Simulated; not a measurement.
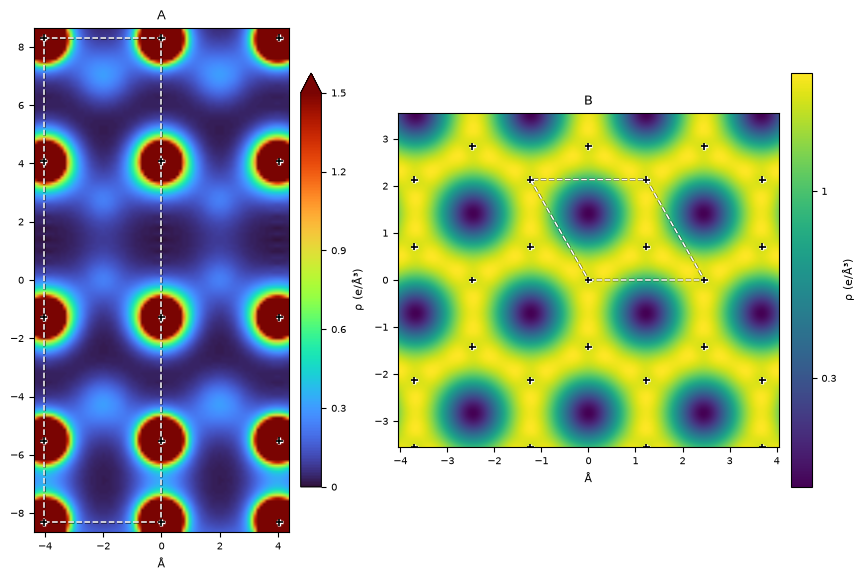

The valence charge density (pseudo) of 2 systems, each on a plane through atoms (crosses mark nuclei in the plane).

The calculation used an electronic-structure code, DFT PBE+D3(BJ), scalar-relativistic, plane waves, PAW.

System 1: InSe, the (100) plane of the conventional cell. Space group P-6m2; a structure from a database of computed crystals, not necessarily the ambient phase.

System 2: C, the (001) plane of the conventional cell. Space group R-3m.

```
CELL_PARAMETERS angstrom
2.46505 0.00000 0.00000
-1.23252 2.13480 0.00000
0.00000 0.00000 10.04565
ATOMIC_POSITIONS crystal
C 0.00000 0.00000 0.16659
C 0.66667 0.33333 0.49992
C 0.33333 0.66667 0.83325
C 0.66667 0.33333 0.16675
C 0.33333 0.66667 0.50008
C 0.00000 0.00000 0.83341
```

**Match each panel to its system.**

Panel A is system 1, InSe: the plane holds In and Se. In–In (2.79 Å): ρ is about 0.34 e/Å³ halfway. Panel B is system 2, C: the plane holds C. C–C (1.42 Å): ρ at the midpoint is about 2 e/Å³.

Of two timed runs behind this (PBE+D3(BJ) cell relaxation; inputs of 2 to 8 atoms), the shorter took 23 s of wall time and the longer 37 s, on 1 to 4 threads of Arm Neoverse V1 or Intel Xeon Platinum 8375C (Ice Lake). The hosts were shared, and the program was a development build.
